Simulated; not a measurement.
System: TiO₂, space group C2/c (No. 15).

The cell holds 6 atoms.

Computed with an electronic-structure code: volume and cell lengths of one structure relaxed by several density functionals; plane waves with PAW datasets, Γ-centred k mesh. All runs: no spin polarisation.

occupations Gaussian; smearing width 0.02 eV.

The space group named is that of the starting cell.

Describe the result: the volume by functional. The cases: PBE+D3(BJ); PBEsol; PBE.

PBEsol gives 11.313 Å³/atom, PBE+D3(BJ) 11.442 Å³/atom and PBE 11.665 Å³/atom. The gap on the k mesh, in eV, is 2.151 for PBE+D3(BJ), 2.150 for PBEsol and 2.158 for PBE.

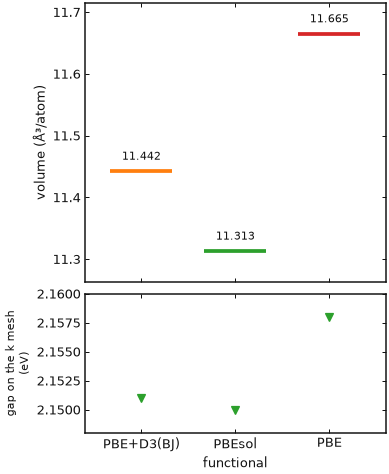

Cost: 3 of the runs behind this needed 2.1 to 3.6 min of wall time each, on 1 to 2 threads of AMD EPYC (Zen 3) or Intel Xeon at 2.5 GHz (Skylake/Cascade Lake). Shared hosts; development build.
